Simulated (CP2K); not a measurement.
**Cd: 6 runs along one coordinate**

System: Cd (P6₃/mmc, 2 atoms in the cell).
Method: Kohn-Sham DFT of a periodic cell, PBE, GTH-PBE with UZH-TZVP basis, no spin polarisation (CP2K 2026.2).

The 6 runs differ only in the geometry, by an even scaling of the cell at fixed fractional positions. The structure derives from an entry of the Crystallography Open Database.

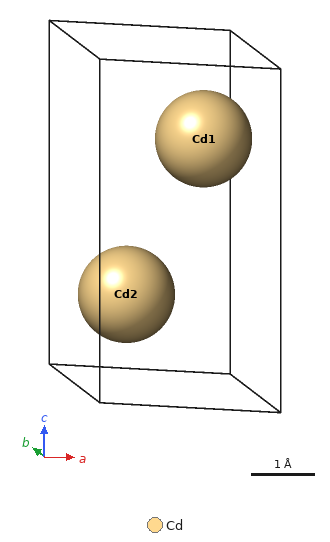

Figure 1. The structure of run 4 (spheres-only view of the cell of the calculation, seen slightly off an axis; atoms are numbered from 1 in the order of the input).

### Input of run 4
```
&GLOBAL
  PROJECT cd_eos
  RUN_TYPE ENERGY_FORCE
  PRINT_LEVEL LOW
&END GLOBAL
&FORCE_EVAL
  METHOD QS
  STRESS_TENSOR ANALYTICAL
  &DFT
    BASIS_SET_FILE_NAME BASIS_MOLOPT_UZH
    POTENTIAL_FILE_NAME POTENTIAL_UZH
    WFN_RESTART_FILE_NAME previous-RESTART.kp
    &MGRID
      CUTOFF 450
      REL_CUTOFF 60
      NGRIDS 4
    &END MGRID
    &QS
      METHOD GPW
      EPS_DEFAULT 1.0E-10
    &END QS
    &KPOINTS
      SCHEME MONKHORST-PACK 10 10 5
      GAMMA_CENTERED T
      SYMMETRY T
      SYMMETRY_BACKEND SPGLIB
    &END KPOINTS
    &SCF
      SCF_GUESS RESTART
      EPS_SCF 1.0E-6
      MAX_SCF 100
      ADDED_MOS 10
      CHOLESKY OFF
      EPS_EIGVAL 1.0E-7
      &DIAGONALIZATION ON
        ALGORITHM STANDARD
      &END DIAGONALIZATION
      &MIXING ON
        METHOD BROYDEN_MIXING
        ALPHA 0.4
        BETA 1.5
        NBUFFER 8
      &END MIXING
      &SMEAR ON
        METHOD FERMI_DIRAC
        ELECTRONIC_TEMPERATURE [K] 580.226
      &END SMEAR
    &END SCF
    &XC
      &XC_FUNCTIONAL
        &GGA_X_PBE
        &END GGA_X_PBE
        &GGA_C_PBE
        &END GGA_C_PBE
      &END XC_FUNCTIONAL
    &END XC
    &PRINT
      &KPOINTS ON
      &END KPOINTS
      &MULLIKEN ON
      &END MULLIKEN
      &MO ON
        ENERGIES T
        OCCUPATION_NUMBERS T
        &EACH
          QS_SCF 0
        &END EACH
        ADD_LAST NUMERIC
      &END MO
    &END PRINT
  &END DFT
  &SUBSYS
    &CELL
      ABC 2.9985981908 2.9985981908 5.6548540644
      ALPHA_BETA_GAMMA 90.0000000000 90.0000000000 119.9999999998
      PERIODIC XYZ
    &END CELL
    &COORD
      Cd  1.4992990955 0.8656207362 4.2411405483
      Cd  -0.0000000001 1.7312414728 1.4137135161
    &END COORD
    &KIND Cd
      BASIS_SET TZVP-MOLOPT-PBE-GTH-q12
      POTENTIAL GTH-PBE-q12
    &END KIND
    &PRINT
      &ATOMIC_COORDINATES ON
      &END ATOMIC_COORDINATES
      &CELL ON
      &END CELL
      &SYMMETRY ON
      &END SYMMETRY
    &END PRINT
  &END SUBSYS
  &PRINT
    &FORCES ON
    &END FORCES
    &STRESS_TENSOR ON
    &END STRESS_TENSOR
  &END PRINT
&END FORCE_EVAL
```

Command:
```bash
OMP_NUM_THREADS=1 cp2k.psmp -i cd_eos.inp -o cd_eos.out
```

Lattice vectors (Å) and fractional positions of run 4:
```
   2.998598    0.000000    0.000000
  -1.499299    2.596862    0.000000
   0.000000    0.000000    5.654854
Cd  0.666667  0.333333  0.750000
Cd  0.333333  0.666667  0.250000
```

Run 5 has the same physical settings and fractional positions; its lattice vectors (Å) are:
```
   3.018070    0.000000    0.000000
  -1.509035    2.613725    0.000000
   0.000000    0.000000    5.691575
```

### Results, with one run withheld

| run | volume per atom (Å³) | free energy per atom, from the lowest run given (meV) | pressure (GPa) |
| --- | --- | --- | --- |
| 1 | 20.290 | 56.09 | 7.99 |
| 2 | 20.722 | 37.04 | 6.19 |
| 3 | 21.154 | 22.53 | 4.61 |
| 4 | 22.017 | 5.03 | 1.99 |
| 5 | 22.449 | ? | ? |
| 6 | 22.880 | 0.00 | −0.04 |

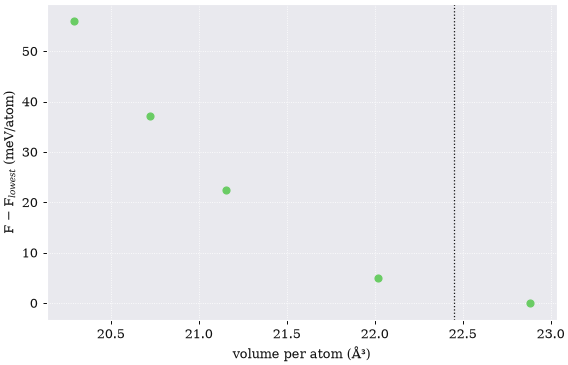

Figure 2. Free energy per atom of the runs given; the dotted line marks run 5.

Fit the runs given and predict run 5.

A cubic polynomial in V^(−2/3) (the Birch–Murnaghan form), fitted to the 5 runs given, misses them by under 0.01 meV per atom. With x = V^(−2/3) − 0.12982 Å⁻², it reads F = 16.582 + 5958.3 x + 5.5396e+05 x² + 3.3502e+06 x³ (meV per atom). At run 5 it gives 1.14 meV per atom, and the run itself gives 1.15. The slope of the fit gives a pressure −dF/dV of 0.91 GPa there, and the run prints 0.91 GPa. The fit has its minimum at 22.860 Å³ per atom, where V d²F/dV² gives 47.7 GPa. Cell shape and fractional positions are held, so this is the stiffness under even scaling; the relaxed bulk modulus wasn't computed.

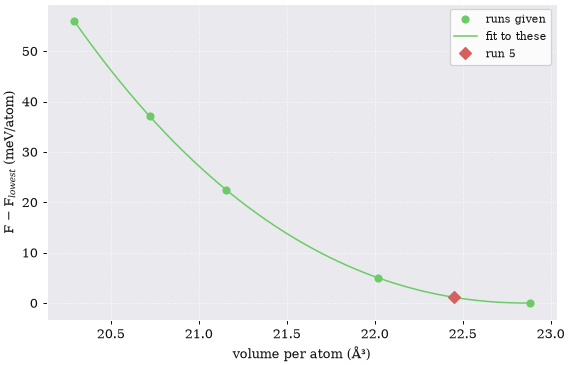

Figure 3. The fit and the withheld run.

### Some lines of the output (run 5)
```
[...]
 CELL| Volume [angstrom^3]:                                            44.897458
 CELL_REF| Volume [angstrom^3]:                                        44.897458
                        Smear method:                                FERMI_DIRAC
  Step     Update method      Time    Convergence         Total energy    Change
  Fermi energy:                                                 0.25691945502867
  Total energy:                                               -92.13864651282356
  Total energy (extrapolated to T->0):                        -92.13860931510166
 MO| E(Fermi):            0.256919 a.u.          6.991134 eV
 MO| Band gap:            0.159202 a.u.          4.332106 eV
 MO| Band gap:            0.245924 a.u.          6.691940 eV
```

Cost: 6 timed runs behind this (PBE single point; inputs of 2 atoms) needed 44 to 55 s of wall time each (median 49 s), on one thread of Arm Neoverse V1. The hosts were shared, so the times are rough.
